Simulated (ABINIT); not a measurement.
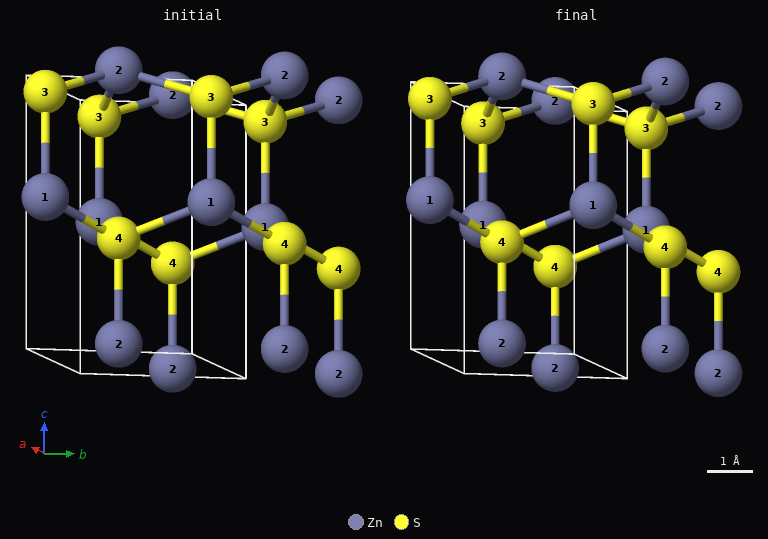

The structure of solid ZnS (set up in P6_3mc) before (left) and after (right) a relaxation, at one scale.

Style: ball-and-stick. Shown: the cell of the calculation, repeated 2 × 2 × 1 with one cell outlined, from a free direction.

The run lets cell and atoms move.

All numbers below come from Kohn-Sham DFT of a periodic cell, LDA, PseudoDojo NC SR LDA v0.4.1 standard in ABINIT.

Input file:
```
# Pseudopotentials
pp_dirpath "./"
pseudos "Zn.upf, S.upf"

# Structure
acell 3*1.0 Angstrom
rprim
     3.8110000000     0.0000000000     0.0000000000
    -1.9055000000     3.3004228138     0.0000000000
     0.0000000000     0.0000000000     6.2340000000
ntypat 2
znucl 30 16
natom 4
typat 1 1 2 2
chkprim 0
chksymtnons 0
tolsym 1.0e-6
xred
            2/3            1/3            1/2
            1/3            2/3            0.0
            2/3            1/3   0.8850000000
            1/3            2/3   0.3850000000

# Plane-wave basis
ecut 979.609905 eV
ecutsm 0.5

# k points
kptopt 1
ngkpt 6 6 4
nshiftk 1
shiftk 0.0 0.0 0.0

# Exchange and correlation
ixc 7

# Bands and occupations
nband 32
occopt 3
tsmear 0.00183747

# SCF cycle
nstep 80
tolvrs 1.0e-12

# Output
iomode 3
prteig 0
prtebands 0
prtwf 0
prtden 0

# Relaxation
ionmov 2
optcell 2
ntime 50
tolmxf 2.0e-5
dilatmx 1.08
```

Launched with:
```bash
abinit run.abi > log 2>&1
```

Question: Describe what moved and what it gained.

Answer: The run was cut off at its time limit before it had confirmed the relaxation, so the last structure need not be the relaxed one. The energy falls by 70.6 meV per cell of the calculation in 3 geometry steps. Largest force component: 0.3 eV/Å at the start, 0.13 eV/Å at the end. The pressure goes from −3.92 to 0.29 GPa. The largest moves relative to the cell, 0.017 Å, are those of Zn1, Zn2, S3 and S4. S4 goes along −c. Largest moves by element: S 0.017 Å, Zn 0.017 Å. Cell: a = b 3.811 → 3.750 Å (−1.6 %), c 6.234 → 6.087 Å (−2.4 %). Volume −5.5 %. Near-neighbour distances that change, for instance: Zn1–S3 2.400 → 2.309 Å, Zn1–S4 2.314 → 2.286 Å. The space group stays P6_3mc (No. 186). The run took 25 min on 1 thread of Intel(R) Xeon(R) Processor @ 2.70GHz (shared host), peak memory 0.16 GiB.
